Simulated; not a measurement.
## Geometry relaxation of Ti₆N₆O (part 4 of 4)

Continued. System: Ti₆N₆O (slab, 26 atoms in the cell). Method: DFT PBE+D3(BJ), scalar-relativistic, plane waves, PAW, spin-polarised; cutoff 420 eV, 3×3×1 k-mesh, Gaussian smearing of 0.1 eV, collinear spins. The structure derives from an entry of the Crystallography Open Database. The input holds or restrains some coordinates. It belongs to a series of runs on one base structure; here: 1 O2 a cell, upright, over a top N site.

## Trajectory as extended XYZ, continued
```
26
Lattice="5.9476 0.0000 0.0000 0.0000 5.9476 0.0000 0.0000 0.0000 23.4405" Properties=species:S:1:pos:R:3:forces:R:3 step=6 energy=-35777.22942
Ti    1.4869    1.4869    8.0000    0.0042   0.0042   1.6759
Ti    1.4869    4.4607    8.0000    0.0042  -0.0042   1.6759
Ti    4.4607    1.4869    8.0000   -0.0042   0.0042   1.6759
Ti    4.4607    4.4607    8.0000   -0.0042  -0.0042   1.6759
N     2.9738    2.9738    8.0000    0.0000   0.0000  -1.6268
N     2.9738    0.0000    8.0000    0.0000   0.0000  -1.6650
N     0.0000    2.9738    8.0000    0.0000   0.0000  -1.6650
N     0.0000    0.0000    8.0000    0.0000   0.0000  -1.7430
Ti    2.9738    2.9738   10.0658    0.0000   0.0000  -0.0002
Ti    2.9738    0.0000   10.0632    0.0000   0.0000   0.0014
Ti    0.0000    2.9738   10.0632    0.0000   0.0000   0.0014
Ti    0.0000    0.0000   10.0601    0.0000   0.0000  -0.0036
N     4.4599    4.4599   10.0434    0.0000   0.0000  -0.0017
N     4.4599    1.4877   10.0434    0.0000   0.0000  -0.0017
N     1.4877    4.4599   10.0434    0.0000   0.0000  -0.0017
N     1.4877    1.4877   10.0434    0.0000   0.0000  -0.0017
Ti    4.4616    4.4616   12.0600    0.0006   0.0006   0.0001
Ti    4.4616    1.4860   12.0600    0.0006  -0.0006   0.0001
Ti    1.4860    4.4616   12.0600   -0.0006   0.0006   0.0001
Ti    1.4860    1.4860   12.0600   -0.0006  -0.0006   0.0001
N     0.0000    0.0000   12.1664    0.0000   0.0000   0.0029
N     0.0000    2.9738   12.2218    0.0000   0.0000  -0.0009
N     2.9738    0.0000   12.2218    0.0000   0.0000  -0.0009
N     2.9738    2.9738   12.2291    0.0000   0.0000  -0.0001
O     0.0000    0.0000   14.8876    0.0000   0.0000   0.0014
O     0.0000    0.0000   16.1350    0.0000   0.0000   0.0014
```

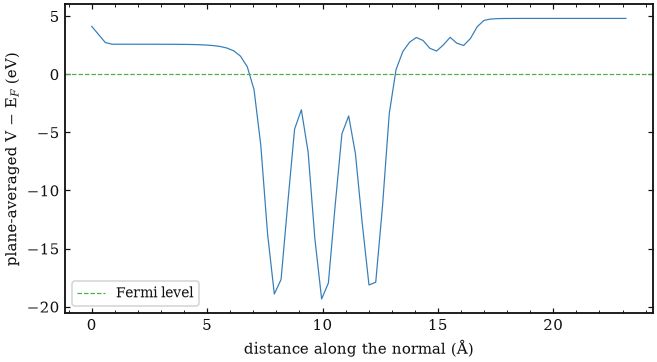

*Plane average of the electrostatic potential energy of an electron across the cell, from the Fermi level.*

The vacuum level lies 4.81 eV above the Fermi level on the upper side and 2.59 eV on the lower.

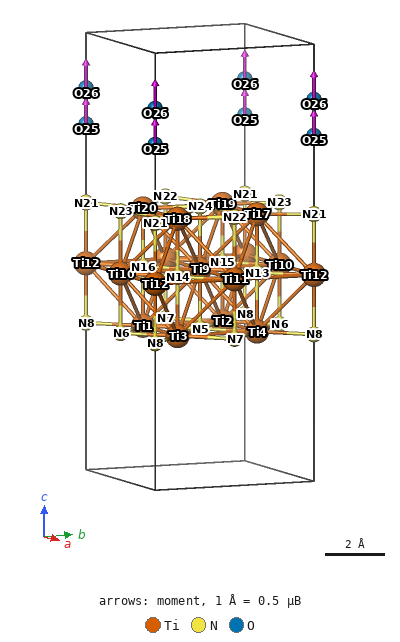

*Magnetic moments of the sites as pink arrows (ball-and-stick view of the cell of the calculation, with the vacuum cut short, seen slightly off an axis; atoms are numbered from 1 in the order of the input); small moments hardly show. The run is collinear, so the axis drawn is arbitrary.*

Site moments: O26 (0.52 μB); O25 (0.46 μB). They are counted near the atoms and needn't add up to the moment of the cell.

## Summary

| quantity | value |
| --- | --- |
| outcome | converged under the restraints of the input |
| electrons treated | 216 |
| free energy | −35777.2294 eV |
| work function, top face | 4.81 eV |
| work function, bottom face | 2.59 eV |
| Fermi energy | 2.249 eV |
| gap on the k-point mesh | none (metallic) |
| net moment of the cell | 1.58 μB |
| integrated absolute moment | 1.93 μB |
| final volume | 829.20 Å³ |
| work function (upper face) | 4.81 eV |
| largest force (length of the vector) at the end, held atoms and coordinates included | 1.743 eV/Å |
| wall time | 27 s (CPU time 3.3 min) |
| peak memory | 2.9 GiB |

Hardware used: 8 threads of AMD EPYC 9R45 (Zen 5). The host was shared with other jobs. The program was a development build.
